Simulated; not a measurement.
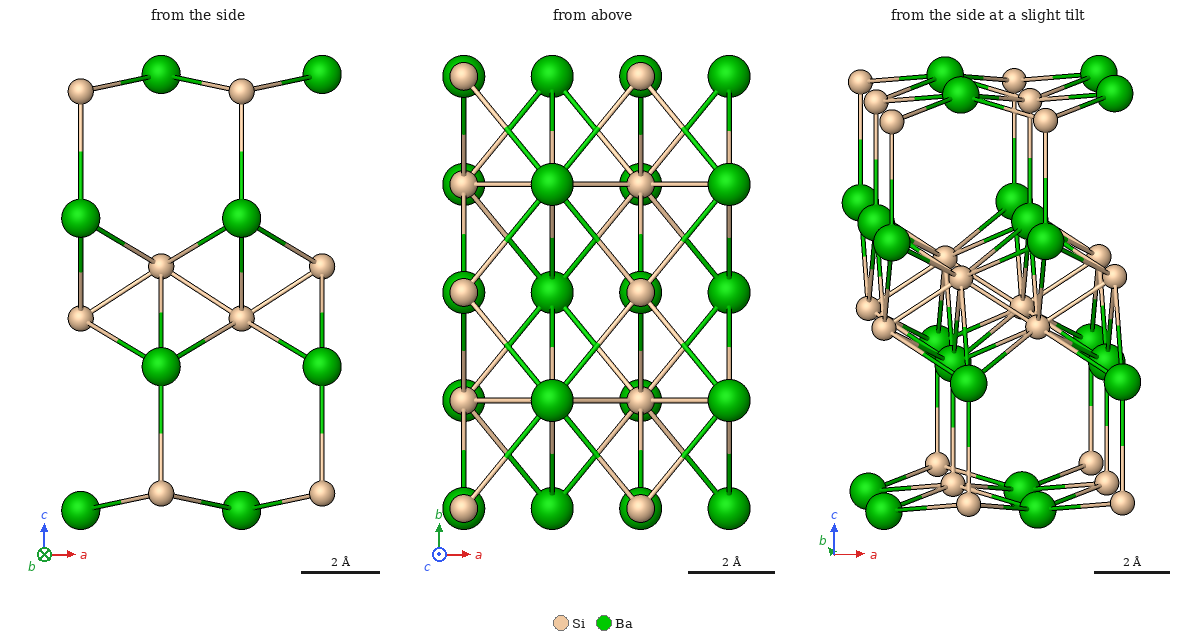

A ball-and-stick picture of a periodic slab, seen from the side, from above and from the side at a slight tilt. The surface normal points up in side views; the vacuum is left out. 2×2 cells are drawn in the plane, with atoms at the edges repeated.

The cell holds 4 Ba, 4 Si. The slab was cut from bulk BaSi (Cmcm).

> What is the slab's thickness, atom centre to atom centre?

About 11 Å from the lowest to the highest atom.

> Which (hkl) is this?

(0 1 0).

All computed values are from DFT r2SCAN, scalar-relativistic, plane waves, PAW. Settings: cutoff 500 eV, an 8×7×1 grid in reciprocal space, Gaussian smearing of 0.1 eV, no spin polarisation.

> Give the work function of each face.

2.90 eV on both faces.

It goes back to a structure as deposited in the Crystallography Open Database, from which, or from its relaxed cell, a slab was cut. The atoms were relaxed in a fixed cell with DFT r2SCAN, scalar-relativistic, plane waves, PAW.

The r2SCAN relaxation behind this (8 atoms in its input) took 16 min (wall time) on one thread (processor not recorded). The program was a development build.
